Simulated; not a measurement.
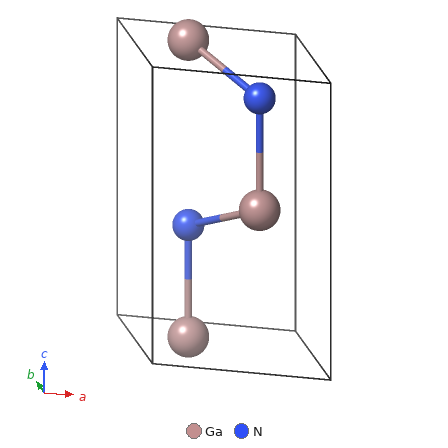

System: substitution (removed Ga, added Y) in GaN. The picture shows the cell.

Starting cell:
```
CELL_PARAMETERS angstrom
3.21840 0.00000 0.00000
-1.60920 2.78720 0.00000
0.00000 0.00000 5.24320
ATOMIC_POSITIONS crystal
Ga 0.66667 0.33333 0.49910
Ga 0.33333 0.66667 0.99910
N 0.66667 0.33333 0.87590
N 0.33333 0.66667 0.37590
```

Computed with an electronic-structure code: charge states of a point defect in a periodic supercell, each relaxed, energies over the elements' standard states with the Fermi level at the host's valence band top, point-charge and potential alignment terms added, no band filling term, levels over that top; plane waves with PAW datasets; energies extrapolated to zero smearing. Level: PBE, allowed.

host atoms in supercell 36; wave cutoff 420 eV; k mesh 2×2×2; occupations Gaussian; smearing width 0.01 eV; k shift (0.5, 0.5, 0.5) (mesh steps); start displacement 0.05 Å; defect kind substitution; removed element Ga; added element Y; defect place (0.6667, 0.3333, 0.4991) (fraction of the host cell vector); host gap 1.71 eV; static dielectric xx yy zz (10.49, 10.49, 11.69).

Describe the result: the formation energy of each charge state against the Fermi level.

Of the charges run, 0 is the lowest at every Fermi level in the gap, so no transition level between them lies inside it. Of the charges run, the lowest is 0 at the valence band top, 0 at mid-gap and 0 at the conduction band bottom, 1.71 eV higher. With the Fermi level at mid-gap the formation energy is −0.9 eV against the elements' standard states.

```
charge  formation energy with the Fermi level at the valence band top (eV)
    +1                                                               -0.59
     0                                                               -0.88
    -1                                                                2.41
```

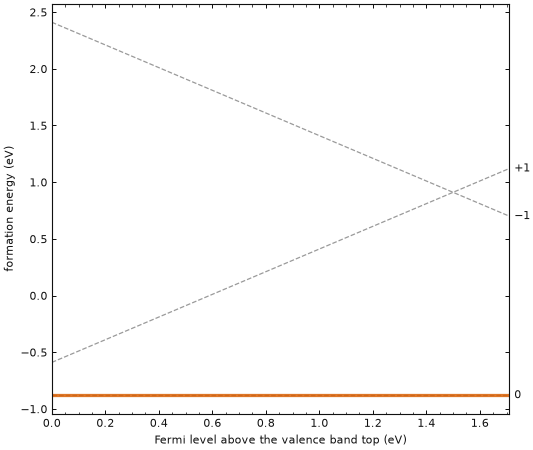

The thick line follows the lowest charge state; the axis spans the host's computed gap.

Note: bands overlap; charged cell in a neutralising background; coarse k mesh; fractional moment from partly filled bands; narrow smearing for a metal; random start near the defect, other minima possible; small supercell; starting moments lost.

Wall-clock times with 36 atoms in the input: PBE single point, 6.8 s; PBE relaxation (3 runs), 40 to 70 s each. They ran on 4 threads of Intel Xeon 6975P-C (Granite Rapids). Launch command: `dft run input.yaml --threads 4 --pin off --max-ram 10240MiB --backend cpu --events-out ev --progress --plain --runs-dir out`. Each time covers all that its run computed. The machines were shared, and the program was a development build.
